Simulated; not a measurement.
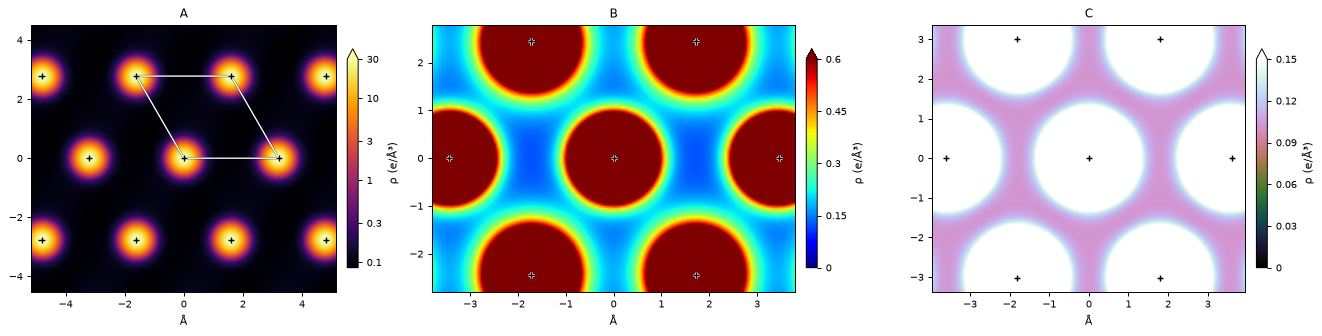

The valence pseudo-density of 3 systems, each on a plane through atoms (crosses mark nuclei in the plane).

Method: DFT PBEsol, scalar-relativistic, plane waves, PAW.

System 1: Y, the (011̄) plane of the conventional cell. Space group I4/mmm; changed on purpose from its base cell (strain +0.025 along x and y, -0.025 along z, atoms carried along); computed without spin polarisation.

```
Y
1.0
     2.54712   -2.54712    0.00000
     2.54712    2.54712    0.00000
     0.00000    0.00000    4.84575
Y
2
Cartesian
  0.0000 0.0000 0.0000
  2.5471 0.0000 2.4229
```

System 2: YTl, the (101̄) plane of the conventional cell. Space group Pm-3m; changed on purpose from its base cell (strain -0.080 along x and y, -0.080 along z, atoms carried along); computed pressure about 26 GPa in this cell.

```
Y Tl
1.0
     3.45092    0.00000    0.00000
     0.00000    3.45092    0.00000
     0.00000    0.00000    3.45092
Y Tl
1 1
Direct
  0.50000 0.50000 0.50000
  0.00000 0.00000 0.00000
```

System 3: Mg, the (010) plane of the conventional cell. Space group P2₁/m; changed on purpose from its base cell (atom 1 (Mg) moved by (-0.450, +0.450) A along x and y).

```
Mg
1.0
     3.20927    0.00000    0.00000
     0.00000    0.00000   -5.21033
    -1.60464    2.77931    0.00000
Mg
2
Direct
  0.80370 0.75000 0.74762
  0.19630 0.25000 0.25238
```

Match each panel to its system.

Answer. Panel A is system 3, Mg: the plane holds Mg. Mg–Mg (3.21 Å): ρ at the midpoint is about 0.09 e/Å³. Panel B is system 2, YTl: the plane holds Y and Tl. Y–Tl (2.99 Å): the density is about 0.22 e/Å³ at the midpoint. Panel C is system 1, Y: the plane holds Y. Y–Y (3.52 Å): the density is about 0.1 e/Å³ at the midpoint.

Timing: 3 timed runs behind this (PBEsol single point) took 4.1 to 37 s of wall time each, on one thread of Arm Neoverse V1. Launch command: `dft run input.yaml --threads 1 --pin off --max-ram 2560MiB --backend cpu --events-out ev --progress --plain --runs-dir out`. The hosts were shared, so the times are rough. The program was a development build.
